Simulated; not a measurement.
**MoN: a changed input and its effect**

System: MoN (2 atoms in the cell).
Method of run A: DFT PBEsol, scalar-relativistic, plane waves, PAW, no spin polarisation.

The structure derives from a Materials Project entry. Text and figures count atoms from 1; the logs count them from 0 in places.

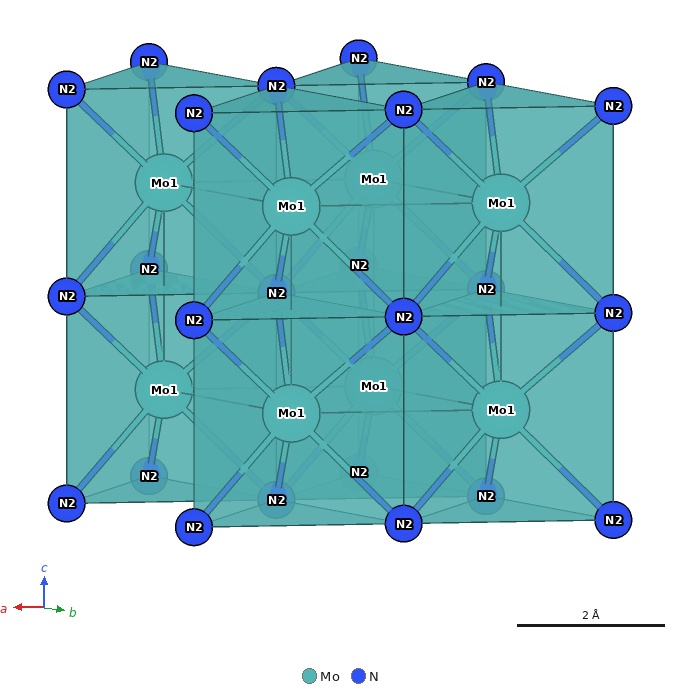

The structure (polyhedral view of the cell of the calculation, seen at an oblique angle; polyhedra are completed across the faces of the cell; atoms are numbered from 1 in the order of the input).

**The input, run A**
```yaml
crystal:
  lattice:
    - [2.8858438135, 0.0, 0.0]
    - [-1.4429219067, 2.4992140538, 0.0]
    - [0.0, 0.0, 2.85608]
  atoms:
    - { symbol: Mo, position: [0.0, 0.0, 0.0] }
    - { symbol: "N", position: [0.6666666667, 0.3333333333, 0.5] }
basis:
  ecutwfc: 420
kpoints:
  mp_grid: { grid: [18, 18, 16] }
hamiltonian:
  xc: pbesol
scf:
  occupations: { method: gaussian, width: 0.15 }
output:
  forces: true
  stress: true
  eigenvalues: true
```

Launched with:
```bash
dft run input.yaml --threads 1 --pin off --max-ram 1228MiB --backend cpu --events-out ev --progress --plain --runs-dir out
```

Hardware: 1 thread of an Arm (aarch64) CPU, shared host.

**Output, shortened to warnings, some set-up lines, iterations and results (run A)**
```
Basis set: ecut = 420 eV, 405 PW (Γ), exchange–correlation on 40×40×40 points (8 copies of the dense FFT grid, shifted against one another)
Symmetry: 12 space group operations
k-points: 333 of 5184 (time reversal used)
Initial density: superposition of atomic densities (neutral atoms: chi_scale 0, normalization atom), corrected by the library's trained network
[...]
SCF iter   1: F=—  HF=-5276.948741 eV  |F-HF|=—  |Δ(HF+E_count)|=         —  Δρ=2.66e-2  dr2=1.54e-1  ethr=1.77e-3  ⟨swp⟩=5.1  Hψ=22994  notcnv=0
SCF iter   2: F=—  HF=-5276.934998 eV  |F-HF|=—  |Δ(HF+E_count)|=   1.37e-2  Δρ=1.79e-2  dr2=7.76e-2  ethr=8.11e-4  ⟨swp⟩=1.0  Hψ=7326  notcnv=0
SCF iter   3: F=—  HF=-5276.920294 eV  |F-HF|=—  |Δ(HF+E_count)|=   1.47e-2  Δρ=1.95e-3  dr2=4.04e-4  ethr=4.09e-4  ⟨swp⟩=2.2  Hψ=6104  notcnv=0
SCF iter   4: F=—  HF=-5276.920177 eV  |F-HF|=—  |Δ(HF+E_count)|=   1.18e-4  Δρ=5.54e-4  dr2=5.95e-5  ethr=2.13e-6  ⟨swp⟩=2.1  Hψ=7647  notcnv=0
SCF iter   5: F=—  HF=-5276.920171 eV  |F-HF|=—  |Δ(HF+E_count)|=   5.26e-6  Δρ=4.73e-5  dr2=1.94e-7  ethr=3.13e-7  ⟨swp⟩=2.2  Hψ=7191  notcnv=0
SCF iter   6: F=-5276.920171 eV  HF=-5276.920171 eV  |F-HF|=4.02e-10  |Δ(HF+E_count)|=   4.87e-8  Δρ=9.65e-6  dr2=7.63e-9  ethr=5.26e-10  ⟨swp⟩=6.7  Hψ=21969  notcnv=0
SCF 1 converged in 6 iterations: F = -5276.920171 eV  dr2 = 7.63e-9
SCF converged after 6 iterations
Free energy (F): -5276.920171 eV
Harris-Foulkes:  -5276.920171 eV  (|F-HF|=4.02e-10)
Internal energy: -5276.909040 eV  (E = F + TS)
E sigma→0 (E₀):  -5276.914606 eV
Entropy (-TS):   -0.011131 eV (-5.566 meV/atom)
Fermi energy:    20.735170 eV
--- Per-component energies (eV) ---
  E_band       = -28.276050
  E_kinetic    = 571.008517
  E_local      = -896.890579  (includes V_loc(G=0)·N_el)
  E_nonlocal   = 189.498479
  E_hartree    = 288.090776
  E_xc         = -242.033659
  E_vxc        = -304.691987  (∫ρ·V_xc dr)
  E_paw        = -3265.637832  (= ΣΔE_a)
  E_vpaw       = -163.382256  (= ΣTr[D̂ρ^β])
  E_aug_tail   = 0.000080  (compensation charges beyond the density's cutoff)
  E_ewald      = -1921.182221
  E_core_change = 0.237398  (= ΣΔE_core)
  E_smearing   = -0.011131  (= −TS)
  E_closure    = -0.000000  (closes the sum)
  Σ components = -5276.920171   (vs F -5276.920171, Δ=0.00e0)
--- Forces (eV/Å), atoms counted from 1 ---
  atom   1  Mo     0.00000000     0.00000000    -0.00000000
  atom   2  N      0.00000000     0.00000000     0.00000000
  max |Σ_I F_I| component: 3.33e-16 eV/Å
--- Stress (GPa, compression-positive) ---
      -13.341713      -0.000000      -0.000000
       -0.000000     -13.341713      -0.000000
       -0.000000      -0.000000     -14.464364
  P = ⅓ Tr σ = -13.7159 GPa (-137.159 kbar)
```

For run B the input was changed thus:
```diff
-  occupations: { method: gaussian, width: 0.15 }
+  occupations: { method: tetrahedron_uncorrected }
+  convergence: { dr2_threshold: 1.0e-06 }
```

Predict how the results change.

The total energy of run B is 13.5 meV per atom higher, which measures the change of settings and not a stability. The pressure goes from −13.72 to −13.46 GPa. The number of SCF iterations is the same.

**Output, shortened to warnings, some set-up lines, iterations and results (run B)**
```
Warning: scf.convergence.dr2_threshold = 1e-6 eV is looser than this run's default, which is 1e-7 eV or tighter. The error in the forces grows as the threshold's square root, so leave the key out unless less accurate forces are enough
Warning: output.stress: scf.convergence.dr2_threshold = 1e-6 eV is looser than the 2e-10 eV advised for a printed stress (1e-10 eV for each atom of the cell: 2). What an SCF threshold leaves in a stress goes as its square root, and in the free energy as the threshold itself, and one threshold admits the most on a small cell: of the crystals measured, under no hybrid functional and no lock of the …
Basis set: ecut = 420 eV, 405 PW (Γ), exchange–correlation on 40×40×40 points (8 copies of the dense FFT grid, shifted against one another)
Symmetry: 12 space group operations
k-points: 333 of 5184 (time reversal used)
Initial density: superposition of atomic densities (neutral atoms: chi_scale 0, normalization atom), corrected by the library's trained network
[...]
SCF iter   1: F=—  HF=-5276.916853 eV  |F-HF|=—  |Δ(HF+E_count)|=         —  Δρ=2.70e-2  dr2=1.59e-1  ethr=1.77e-3  ⟨swp⟩=6.2  Hψ=24207  notcnv=0
SCF iter   2: F=—  HF=-5276.887439 eV  |F-HF|=—  |Δ(HF+E_count)|=   2.94e-2  Δρ=6.03e-3  dr2=3.90e-3  ethr=8.37e-4  ⟨swp⟩=2.0  Hψ=8580  notcnv=0  defer=105
SCF iter   3: F=—  HF=-5276.887319 eV  |F-HF|=—  |Δ(HF+E_count)|=   1.20e-4  Δρ=2.77e-3  dr2=5.67e-4  ethr=2.05e-5  ⟨swp⟩=2.5  Hψ=7430  notcnv=0  defer=106
SCF iter   4: F=—  HF=-5276.887569 eV  |F-HF|=—  |Δ(HF+E_count)|=   2.50e-4  Δρ=4.41e-4  dr2=1.31e-5  ethr=2.98e-6  ⟨swp⟩=3.0  Hψ=8432  notcnv=0  defer=106
SCF iter   5: F=-5276.887576 eV  HF=-5276.887576 eV  |F-HF|=6.90e-8  |Δ(HF+E_count)|=   7.16e-6  Δρ=7.30e-5  dr2=5.17e-7  ethr=6.91e-8  ⟨swp⟩=3.0  Hψ=9064  notcnv=0  defer=106
SCF iter   6: F=-5276.887576 eV  HF=-5276.887576 eV  |F-HF|=1.32e-10  |Δ(HF+E_count)|=   1.77e-7  Δρ=7.55e-6  dr2=3.52e-9  ethr=2.72e-9  ⟨swp⟩=2.7  Hψ=17896  notcnv=0
SCF 1 converged in 6 iterations: F = -5276.887576 eV  dr2 = 3.52e-9
SCF converged after 6 iterations
Free energy (F): -5276.887576 eV
Harris-Foulkes:  -5276.887576 eV  (|F-HF|=1.32e-10)
Internal energy: -5276.887543 eV  (E = F + TS)
E sigma→0 (E₀):  -5276.887576 eV
Entropy (-TS):   -0.000034 eV (-0.017 meV/atom)
Fermi energy:    20.753776 eV
--- Per-component energies (eV) ---
  E_band       = -28.224576
  E_kinetic    = 571.043338
  E_local      = -896.947599  (includes V_loc(G=0)·N_el)
  E_nonlocal   = 189.519476
  E_hartree    = 288.121887
  E_xc         = -242.032543
  E_vxc        = -304.690502  (∫ρ·V_xc dr)
  E_paw        = -3265.647359  (= ΣΔE_a)
  E_vpaw       = -163.394043  (= ΣTr[D̂ρ^β])
  E_aug_tail   = 0.000080  (compensation charges beyond the density's cutoff)
  E_ewald      = -1921.182221
  E_core_change = 0.237398  (= ΣΔE_core)
  E_smearing   = -0.000034  (= −TS)
  E_closure    = -0.000000  (closes the sum)
  Σ components = -5276.887576   (vs F -5276.887576, Δ=0.00e0)
--- Forces (eV/Å), atoms counted from 1 ---
  atom   1  Mo     0.00000000     0.00000000    -0.00000000
  atom   2  N      0.00000000     0.00000000     0.00000000
  max |Σ_I F_I| component: 2.41e-16 eV/Å
--- Stress (GPa, compression-positive) ---
      -13.054292      -0.000000      -0.000000
       -0.000000     -13.054292      -0.000000
       -0.000000      -0.000000     -14.262105
  P = ⅓ Tr σ = -13.4569 GPa (-134.569 kbar)
```

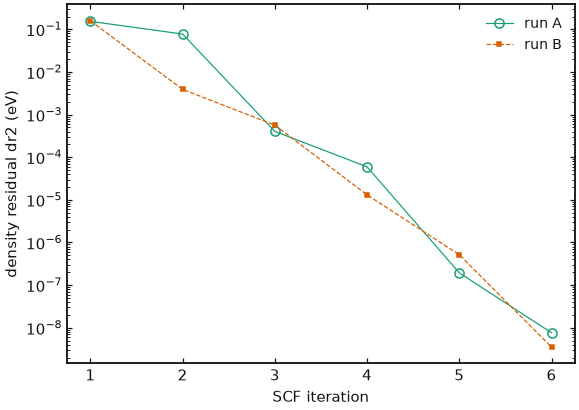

Convergence of the two runs: density residual dr2 against the SCF iteration. Run A takes 6 iterations in all, and run B takes 6.

**The two runs side by side**

```tsv
quantity	run A	run B
outcome	converged	converged
free energy per atom (eV)	−2638.4601	−2638.4438
energy per atom, smearing taken to zero (eV)	−2638.4573	−2638.4438
gap on the mesh (eV)	0.00	0.00
pressure (GPa)	−13.72	−13.46
largest force (eV/Å)	0.000	0.000
SCF iterations	6	6
irreducible k-points	333	333
plane waves at Γ	405	405
wall time (shared host)	10 s	10 s
```

For both runs: The cell holds an odd number of electrons but the run has no spin polarisation. For run A: The cell is under a tension of 13.7 GPa at this level, so it is not at its volume of zero pressure. For run B: Warnings: the SCF threshold is loose for the printed forces; the SCF threshold is looser than advised for the printed stress. The cell is under a tension of 13.5 GPa at this level, so it is not at its volume of zero pressure.
